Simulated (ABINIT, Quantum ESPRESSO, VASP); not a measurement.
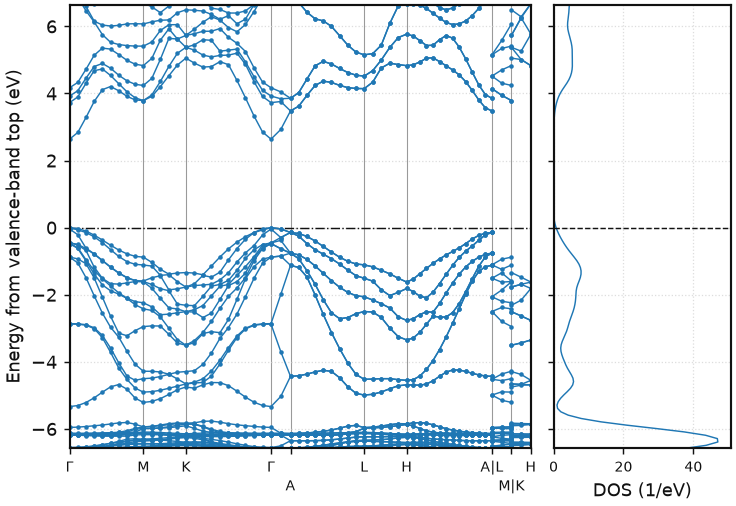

Band structure and density of states. Energies are counted from the top of the valence band. The DOS curve is built from the levels of the k mesh with Gaussians 0.55 eV wide, which also blur the band edges; ripples of that width can come from the mesh.

Which system does the plot belong to?
A. Bi2Te3, space group R-3m (No. 166), 5 atoms in the primitive cell (a = 4.386 Å, c = 30.497 Å (hexagonal axes)); TB-mBJ
B. WS2, space group R3m (No. 160), 3 atoms in the primitive cell (a = 3.158 Å, c = 18.490 Å (hexagonal axes)); r2SCAN
C. ZnS, space group P6_3mc (No. 186), 8 atoms in the cell (a = 3.823 Å, c = 12.520 Å (hexagonal axes)); r2SCAN
D. zincblende CdS, space group F-43m, 2 atoms in the primitive cell (cubic a = 5.833 Å); r2SCAN

C. The material is gapped. The gap along this path is 2.64 eV and direct: both edges lie at Γ. Two bands meet at the valence-band top at Γ: it is doubly degenerate (spin aside). The next level lies only 0.04 eV lower. The top valence band spans 1.6 eV and the lowest conduction band 2.4 eV. A hexagonal (primitive) lattice: the path Γ–M–K–Γ–A–L–H–A|L–M|K–H runs through the special points of its Brillouin zone.

Quantum ESPRESSO 7.5; r2SCAN, SG15 PBE 1.2, no spin polarisation, no spin-orbit coupling, 8×8×3 k mesh, 952 eV cutoff, Fermi-Dirac smearing of 0.05 eV.

The potentials were made for another functional. LDA, GGA and most meta-GGA functionals understate gaps.

Wall time of the runs: r2SCAN band structure in Quantum ESPRESSO (2 runs, 2 to 8 atoms), 96 s to 61 min each on 2 to 4 MPI ranks. They ran on various Arm Neoverse and Intel Xeon processors. Each time covers all that its run computed. The hosts were shared with other jobs, which can slow a run.
